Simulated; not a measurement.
# Single-point calculation, with input and output: Al$_{16}$O$_{25}$ (part 1 of 2)

Al$_{16}$O$_{25}$ (defect cell, 41 atoms in the cell), computed with DFT PBE, scalar-relativistic, plane waves, PAW, spin-polarised.

The structure derives from an entry of the Crystallography Open Database. Figures and captions count atoms from 1; the log counts them from 0 in places.

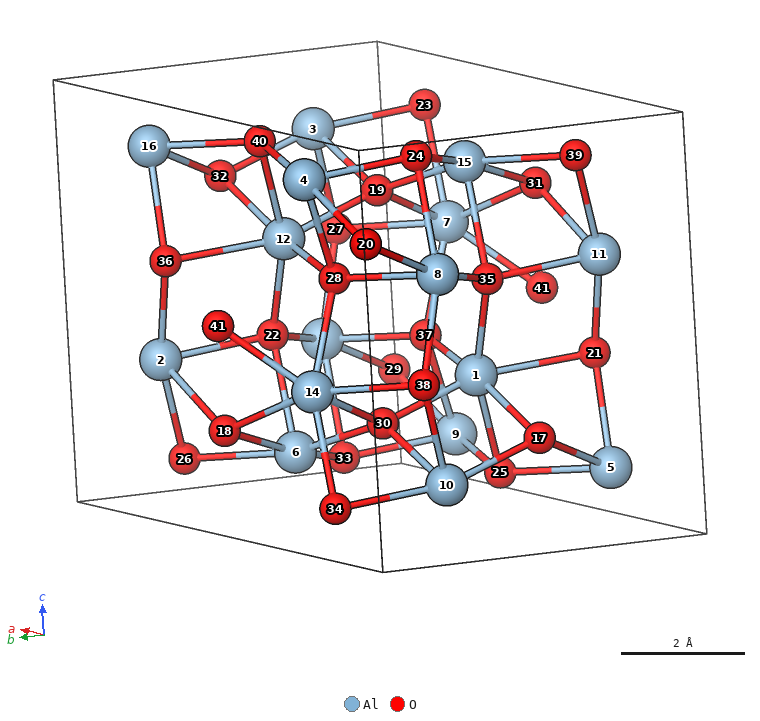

Fig. 1: The structure as given in the input (ball-and-stick view of the cell of the calculation, seen at an oblique angle; atoms are numbered from 1 in the order of the input). An atom can appear more than once, as a periodic image.

**Key numbers**

| quantity | value |
| --- | --- |
| outcome | converged |
| electrons treated | 198 |
| free energy | −22837.3465 eV |
| Fermi energy | 9.561 eV |
| gap on the k-point mesh | 1.10 eV |
| net moment of the cell | 2.00 μB |
| integrated absolute moment | 2.13 μB |
| largest force (length of the vector) | 0.016 eV/Å |
| hardware | 4 threads of Arm Neoverse V2, 24 GiB of memory available, shared host |
| wall time | 46 s (CPU time 2.9 min) |
| peak memory | 1.4 GiB |

**Notes**

Notes on the run: no lower state was ruled out.

**Input**
```yaml
crystal:
  lattice:
    - [-4.7605, -2.748476, 4.331867]
    - [4.7605, -2.748476, 4.331867]
    - [0.0, 5.496952, 4.331867]
  atoms:
    - { symbol: Al, position: [0.3482384254, 0.3568321407, 0.3510715688] }
    - { symbol: Al, position: [0.8586079522, 0.8500883358, 0.3473698673] }
    - { symbol: Al, position: [0.8508950787, 0.3491321694, 0.8500833917] }
    - { symbol: Al, position: [0.3518760512, 0.8464714877, 0.8578072102] }
    - { symbol: Al, position: [0.1451457258, 0.1482536512, 0.1468433666] }
    - { symbol: Al, position: [0.6500454339, 0.6458402684, 0.1442754149] }
    - { symbol: Al, position: [0.6458371058, 0.1440796203, 0.645042011] }
    - { symbol: Al, position: [0.1476555337, 0.6433871831, 0.6491950744] }
    - { symbol: Al, position: [0.6498378651, 0.1516620243, 0.1422886078] }
    - { symbol: Al, position: [0.1508567181, 0.6490510129, 0.150044403] }
    - { symbol: Al, position: [0.1431200802, 0.1480527306, 0.6526911646] }
    - { symbol: Al, position: [0.6535049948, 0.641304322, 0.6489944403] }
    - { symbol: Al, position: [0.8540801481, 0.3547730456, 0.3508692052] }
    - { symbol: Al, position: [0.355965607, 0.8541074653, 0.355090264] }
    - { symbol: Al, position: [0.3516628332, 0.3522850478, 0.855804513] }
    - { symbol: Al, position: [0.856581295, 0.8498736735, 0.8532641707] }
    - { symbol: O, position: [0.0958746389, 0.4069536351, 0.2490417823] }
    - { symbol: O, position: [0.6051607885, 0.9005278854, 0.225329343], spin: 0.11 }
    - { symbol: O, position: [0.596640603, 0.3987474418, 0.751181555] }
    - { symbol: O, position: [0.1022284061, 0.899932141, 0.7518194549], spin: 0.01 }
    - { symbol: O, position: [0.2262159747, 0.1033720514, 0.4015360717], spin: 0.11 }
    - { symbol: O, position: [0.7526843626, 0.6004638565, 0.4008763199], spin: 0.01 }
    - { symbol: O, position: [0.7520552719, 0.0948469786, 0.8997195011] }
    - { symbol: O, position: [0.2498294213, 0.5940896938, 0.9079327366] }
    - { symbol: O, position: [0.4017160364, 0.2508763078, 0.1014498403], spin: 0.01 }
    - { symbol: O, position: [0.9087577816, 0.748032777, 0.0950343393] }
    - { symbol: O, position: [0.9005566663, 0.2502374742, 0.5958327021] }
    - { symbol: O, position: [0.402330146, 0.7243949535, 0.6043573321], spin: 0.11 }
    - { symbol: O, position: [0.8994929713, 0.0982205616, 0.2482593705], spin: 0.01 }
    - { symbol: O, position: [0.4051029316, 0.5993830461, 0.2488863023] }
    - { symbol: O, position: [0.3965713693, 0.0975939824, 0.7748166897], spin: 0.11 }
    - { symbol: O, position: [0.9058533967, 0.5912286469, 0.7510257436] }
    - { symbol: O, position: [0.7519073366, 0.4040663822, 0.0921499038] }
    - { symbol: O, position: [0.2497034493, 0.9033051604, 0.100367116] }
    - { symbol: O, position: [0.2490565153, 0.3976666651, 0.5992063372], spin: 0.01 }
    - { symbol: O, position: [0.7755029561, 0.8947701123, 0.5985218651], spin: 0.11 }
    - { symbol: O, position: [0.5994019283, 0.2737418022, 0.3956658271], spin: 0.11 }
    - { symbol: O, position: [0.1011740794, 0.7479395959, 0.4042567298] }
    - { symbol: O, position: [0.092981392, 0.2501215839, 0.9050573962] }
    - { symbol: O, position: [0.6000219199, 0.7472528864, 0.8986110371], spin: 0.01 }
    - { symbol: O, position: [0.5008902991, -0.0008938979, 0.500116969], spin: 1.06 }
magnetization:
  spin_polarized: true
basis:
  ecutwfc: 420
  fft_grid_basis: typed
kpoints:
  mp_grid: { grid: [3, 3, 3] }
hamiltonian:
  xc: pbe
  pseudopotentials: { kind: paw }
scf:
  occupations: { method: gaussian, width: 0.05 }
  n_extra_bands: 15
output:
  forces: true
  stress: false
  eigenvalues: true
  bader: false
  write_density: false
  volumetric_format: npy
  populations: true
  band_densities:
    - { e_range: [-1.15, -0.54] }
    - { e_range: [0.54, 1.15] }
    - { e_range: [0.52, 0.65] }
    - { e_range: [-0.72, -0.52] }
    - { e_range: [-1.22, -0.87] }
  dos:
    e_range: [-30, 8]
    de: 0.02
    method: { smearing: { sigma: 0.03, scheme: gaussian } }
    projected: { site_lists: { Al: [Al], O: [O] } }
checkpoint:
  read: start.run
  write: ck
  compress: false
  write_wavefunctions: false
  write_every: 100000
```

Command:
```bash
dft run input.yaml --threads 4 --pin off --max-ram 10240MiB --backend cpu --events-out ev --progress --plain --runs-dir out
```

**The program's output**
```
Warning: the band count 114 (scf.n_extra_bands) hosts the net moment |M| = 1.7800 μB (N_el = 198) but caps the reachable moment at 2·n_bands − N_el = 30.0000 μB, below the 141 bands that the automatic rule leaves for it — a moment growing past the seed, or the majority channel's smearing tail, pins there with fewer empty majority states than that count leaves; raise or omit scf.n_extra_bands unless the cap is intended
Warning: checkpoint.read: spin seed differs: saved 97159d219a73…, current ef6eb22e1e34…; the loaded state replaces the seed-built initial guess (but the starting_ns of a DFT+U solve that opens without the state's occupation matrices), so the run may converge into the producing seed's basin, or, where the symmetry group that follows from this deck's starting moments and starting_ns does not hold the saved magnetisation, lose that magnetisation at its first build. Where atoms have moved since the state was saved, this difference can also decide whether moments are moved with them. A self-consistent run of this deck without the state starts from its starting moments and, under a DFT+U term, its starting_ns
scf.n_extra_bands = 15 over 99 filled bands (N_el = 198.0): the run solves 114 bands
Engine: dft, aarch64-unknown-linux-gnu
Pseudopotentials: kind: paw
Pseudopotential: Al, paw, valence charge 3, recommended cutoff 420 eV (normal), Al.paw
Pseudopotential: O, paw, valence charge 6, recommended cutoff 420 eV (normal), O.paw
Functional definition: PBE
  parameter kappa = 0.804
  parameter beta = 0.06672455060314922
  exchange = pbe_x(kappa = kappa, mu = beta*pi^2/3)
  correlation = pbe_c(beta = beta)
Crystal: 41 atoms, lattice volume = 340.072 Å³
Basis set: ecut = 420 eV, 6681 PW (Γ), exchange–correlation on 96×96×96 points (8 copies of the dense FFT grid, shifted against one another)
Bands: 114, of which v1, the nominal top of the filled ones, is band 99 counted from 1 (98 counted from 0)
Symmetry: 1 space group operations
Space group: P1 (ITA 1), of the structure as read, at distance tolerance 7.0e-5 Å
Magnetic group: BNS 1.1 (UNI 1), of the structure as read, at distance tolerance 7.0e-5 Å
k-points: 14 of 27 (time reversal used)
Non-local potential: Al, projectors of the file, l = 0: 2, l = 1: 2, l = 2: 1
Non-local potential: O, projectors of the file, l = 0: 2, l = 1: 2, l = 2: 1
PAW form: soft (Blöchl's): semilocal exchange-correlation on the pseudo side does not see the compensation charge
PAW one-centre angular grid: Al, 110 points (default); XC on 64 Gauss nodes
PAW one-centre angular grid: O, 110 points (default); XC on 64 Gauss nodes
Initial density: read from a saved state, or passed on in memory by an earlier SCF of this step, an earlier step, the calling program or the single point that the run made first
Stability of the state it starts from, as read at its close in the collinear treatment: not read negative (Ritz values of 1 − χ₀K, real part plus size of imaginary part, from 0.83 to 0.84, by its mixing steps under no symmetry); its run was given moments
Starting moments: Σ|m| = 1.78 μB on 13 of 41 sites; this step starts from the density that it was given
Initial wavefunctions: pseudopotential atomic-orbital guess
Functional: x = pbe(κ = 0.804, μ = 0.2195149727645171), c = pbe(β = 0.06672455060314922)
iter 1 solved again at ethr=5.19e-8 eV; its pass at ethr=3.10e-3 eV (dr2=1.03e-4 eV) is discarded
SCF iter   1: F=—  HF=-22837.346105 eV  |F-HF|=—  |Δ(HF+E_count)|=         —  Δρ=3.11e-6 (↑2.15e-6 ↓3.11e-6)  dr2=7.14e-8  dr2_m=5.50e-9  M=2.000 μB ∫|m|=2.124 μB  β_m=0.30  ethr=5.19e-8  ⟨swp⟩=4.0  Hψ=24118  notcnv=0
preconditioner: auto → Resta (q_TF=auto, 2.493 Å⁻¹)  ε∞=4.3  [insulator: Δε(μ)=1.102 eV  Ē_g=15.595 eV  σ=0.050 eV  W_gap=1.00  n_scr=86 (ndim 8)  ℏωp=28.3 eV  f_vac=0.000  D(μ)=0.00/eV (n_scr^D=0)  ε∞_Penn≈4.3]
spin=Collinear: Resta preconditioning applied to the charge; magnetization (m = ρ↑ − ρ↓) channel mixes plain (no charge-response kernel on spin).
SCF iter   2: F=—  HF=-22837.346548 eV  |F-HF|=—  |Δ(HF+E_count)|=   4.44e-4  Δρ=1.47e-6 (↑1.30e-6 ↓1.47e-6)  dr2=2.00e-8  dr2_m=2.07e-9  M=2.000 μB ∫|m|=2.124 μB  β_m=0.44  ethr=3.61e-11  ⟨swp⟩=10.0  Hψ=13499  notcnv=0
SCF iter   3: F=-22837.346548 eV  HF=-22837.346548 eV  |F-HF|=4.97e-9  |Δ(HF+E_count)|=   8.95e-9  Δρ=6.65e-7 (↑6.26e-7 ↓6.65e-7)  dr2=5.26e-9  dr2_m=4.24e-10  M=2.000 μB ∫|m|=2.124 μB  ethr=1.01e-11  ⟨swp⟩=1.0  Hψ=8701  notcnv=0
SCF 1 converged in 3 iterations: F = -22837.346548 eV  dr2 = 5.26e-9
  greatest PAW one-centre occupation: 0.900 electrons in one spin orbital (limit 2), on the O atom at site 40 (counted from 0), in its partial waves of l = 0
SCF converged after 3 iterations
Magnetization: 2.0000 μB (100.0000 up, 98.0000 down)
Absolute magnetization: 2.1253 μB (∫|ρ↑−ρ↓|, with the PAW one-centre terms)
Spin contamination: 0.0049 ħ² per cell (⟨S²⟩ above its minimum at these occupations)
Per-site moments (μB) at R_I (Å): [(-0.00014494557510616687, 0.7637011889418287), (-0.00014491295074485816, 0.7637343994749268), (0.0003477258485368267, 0.7583871200905653), (-0.0001435253845897097, 0.7635867493863004), (0.0007945099580280164, 0.7581809428653636), (0.0007885749872781726, 0.7581172984348875), (-0.003428802341593105, 0.7770230775292978), (0.0007911358520505135, 0.7581865322761634), (-0.00014359193167839005, 0.7636403007193576), (0.0003466594733699319, 0.7585107755005978), (-0.00014562548468834445, 0.7637360401641674), (-0.00014565445430576133, 0.7637588581789119), (0.0007922492767745412, 0.7581788499900681), (-0.0034251952803367614, 0.7772101281880969), (0.0007910117684555456, 0.7581746437581454), (0.0007949048887366219, 0.7581242027890602), (0.0035259992524650724, 0.7581788499900681), (0.11302618354641253, 0.7636403007193576), (0.0021335023759898896, 0.7638196031883856), (0.005314632684189388, 0.7654495396228266), (0.11373396576664468, 0.7637360401641674), (0.005291628302615449, 0.765457146162744), (0.0021271065387152045, 0.763841658077689), (0.0035081635972287963, 0.7581746437581454), (0.005300309802208303, 0.7654955294019148), (0.0035026415073978944, 0.7581242027890602), (0.0021340542814250133, 0.7638302257131536), (0.11345863861656034, 0.7637588581789119), (0.005298217353521284, 0.7654616339962778), (0.002145444670177497, 0.7638024844289805), (0.11352604903397902, 0.7635867493863004), (0.0035434600166961, 0.7581865322761634), (0.003528803035847948, 0.7581172984348875), (0.0021400906710398876, 0.7637922898486326), (0.0052867548444201756, 0.7655001200666427), (0.1141858453045985, 0.7637343994749268), (0.11369748509426032, 0.7637011889418287), (0.002147093163771314, 0.7638268249252294), (0.0035159215750061486, 0.7581809428653636), (0.00526955633473009, 0.7655432249384345), (1.062437132238016, 0.7770230775292978)]
Free energy (F): -22837.346548 eV
Harris-Foulkes:  -22837.346548 eV  (|F-HF|=4.97e-9)
Internal energy: -22837.346548 eV  (E = F + TS)
E sigma→0 (E₀):  -22837.346548 eV
Fermi energy:    9.560681 eV
--- Per-component energies (eV) ---
  E_band       = 321.787744
  E_kinetic    = 4925.566655
  E_local      = -8113.975713  (includes V_loc(G=0)·N_el)
  E_nonlocal   = 1350.042031
  E_hartree    = 3009.699997
  E_xc         = -2531.843089
  E_vxc        = -2887.532734  (∫ρ·V_xc dr)
  E_paw        = -11447.302027  (= ΣΔE_a)
  E_vpaw       = -971.774416  (= ΣTr[D̂ρ^β])
  E_aug_tail   = 0.063068  (compensation charges beyond the density's cutoff)
  E_ewald      = -10029.597472
  E_smearing   = -0.000000  (= −TS)
  E_closure    = -0.000000  (closes the sum)
  Σ components = -22837.346548   (vs F -22837.346548, Δ=0.00e0)
```
